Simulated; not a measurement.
Input of the run:

```
crystal:
  lattice:
    - [7.701573418, 0.0, 0.0]
    - [-3.850786709, 6.6697582291, 0.0]
    - [0.0, 0.0, 25.074346909]
  atoms:
    - { symbol: P, position: [0.5, 0.0, 0.3190511813] }
    - { symbol: P, position: [0.5, 0.5, 0.3190511813] }
    - { symbol: P, position: [0.0, 0.0, 0.3190511813] }
    - { symbol: P, position: [0.0, 0.5, 0.3190511813] }
    - { symbol: Ga, position: [0.1666666667, 0.8333333333, 0.350399497] }
    - { symbol: Ga, position: [0.1666666667, 0.3333333333, 0.350399497] }
    - { symbol: Ga, position: [0.6666666667, 0.8333333333, 0.350399497] }
    - { symbol: Ga, position: [0.6666666667, 0.3333333333, 0.350399497] }
    - { symbol: P, position: [0.6666666667, 0.8333333333, 0.4444444444] }
    - { symbol: P, position: [0.6666666667, 0.3333333333, 0.4444444444] }
    - { symbol: P, position: [0.1666666667, 0.8333333333, 0.4444444444] }
    - { symbol: P, position: [0.1666666667, 0.3333333333, 0.4444444444] }
    - { symbol: Ga, position: [0.3340698106, 0.6662728506, 0.475009916] }
    - { symbol: Ga, position: [0.3341467432, 0.1673051379, 0.4737802757] }
    - { symbol: Ga, position: [0.8316260617, 0.6661702656, 0.4760160931] }
    - { symbol: Ga, position: [0.8331806854, 0.166662441, 0.4735088857] }
    - { symbol: P, position: [0.80671834, 0.6574582931, 0.574999875] }
    - { symbol: P, position: [0.8344754717, 0.1678965959, 0.572916326] }
    - { symbol: P, position: [0.3449681051, 0.6523786578, 0.5735307093] }
    - { symbol: P, position: [0.3491269456, 0.1930360982, 0.5700654869] }
    - { symbol: Ga, position: [0.4955875123, 0.4924912021, 0.6347546142] }
    - { symbol: Ga, position: [0.4858210185, -0.0073457494, 0.5830215916] }
    - { symbol: Ga, position: [0.0053107806, 0.5165862875, 0.5841343265] }
    - { symbol: Ga, position: [0.0127081037, -0.0027518743, 0.5902068277] }
basis:
  ecutwfc: 420
kpoints:
  mp_grid: { grid: [3, 3, 1] }
hamiltonian:
  xc: pbe
  dispersion: d3bj
scf:
  occupations: { method: gaussian, width: 0.05 }
output:
  forces: true
  eigenvalues: true
  write_density: true
  volumetric_format: npy
efield:
  axis: 3
  dipole_correction: true
  ramp_width: 0.04
```

Run as:
```bash
dft run input.yaml --threads 4 --pin off --max-ram 10240MiB --backend cpu --events-out ev --progress --plain --runs-dir out
```

What does the potential across the slab give for the work function?

The work function is 3.95 eV at the right face and 6.17 eV at the left. The vacuum level is 2.22 eV higher at the left than at the right, so the slab carries a dipole along its normal; the ramp in the vacuum, at or near the edge of the plot, is the dipole correction that keeps each side flat. The outermost atoms are 7.9 Å apart, which leaves 17.2 Å of vacuum in a cell 25.1 Å high.

The atoms aren't at rest in this cell (largest force 0.7 eV/Å), so the relaxed material can differ.

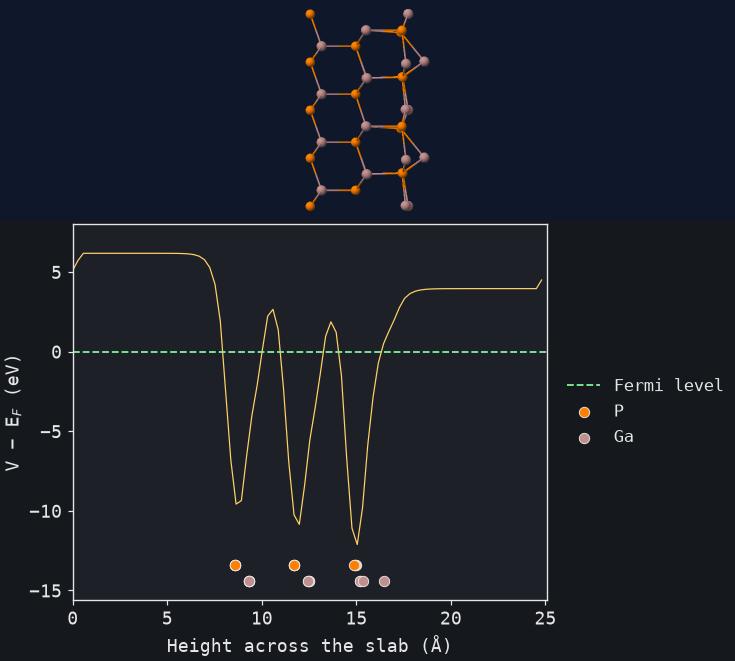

Plane-averaged electrostatic potential energy of an electron across the slab; circles at the bottom mark the heights of the atoms. The structure is drawn too.

Run time: a run of the PBE+D3(BJ) single point behind this (24 atoms in its input) needed 51 s (wall time) on 4 threads of Intel Xeon Platinum 8259CL (Skylake/Cascade Lake), with a peak memory of 3.1 GiB. The host was shared, and the program was a development build.
